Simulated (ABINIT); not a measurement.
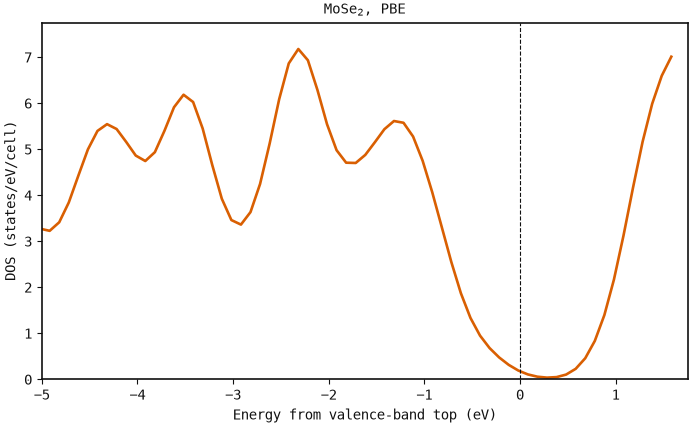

Density of states. Energies are counted from the top of the valence band. The DOS curve is built from the levels of the k mesh with Gaussians 0.55 eV wide, which also blur the band edges; ripples of that width can come from the mesh.

System: MoSe2, space group P6_3/mmc (No. 194), 6 atoms in the cell.

```cif
data_structure
_symmetry_space_group_name_H-M 'P6_3/mmc'
_symmetry_Int_Tables_number 194
_cell_length_a 3.2880
_cell_length_b 3.2880
_cell_length_c 12.9000
_cell_angle_alpha 90.000
_cell_angle_beta 90.000
_cell_angle_gamma 120.000
_cell_volume 120.78
loop_
_atom_site_label
_atom_site_type_symbol
_atom_site_symmetry_multiplicity
_atom_site_Wyckoff_symbol
_atom_site_fract_x
_atom_site_fract_y
_atom_site_fract_z
_atom_site_occupancy
Mo1 Mo 2 c 0.66667 0.33333 0.75000 1
Se1 Se 4 f 0.66667 0.33333 0.37500 1
```

Computed with ABINIT 10.8.3 (patched build): PBE, JTH PAW PBE v2.0, no spin polarisation, no spin-orbit coupling, 9×9×2 k mesh, 408 eV cutoff, Fermi-Dirac smearing of 0.05 eV.

Is there a gap at the Fermi level, and how wide?

Answer. There is a gap; over the k points computed it is 0.84 eV (indirect; the smallest direct gap on the k mesh is 1.38 eV).

The cell's inner coordinates are idealised or old. Spin-orbit coupling is left out, which matters for Mo and Se. LDA, GGA and most meta-GGA functionals understate gaps. The cell is at 8 GPa in this functional.

Cost: the PBE band structure behind this (6 atoms in its input) needed 6.2 min of wall time on one thread of Arm Neoverse V1. Command: `abinit run.abi > log 2>&1`. The host was shared with other jobs.
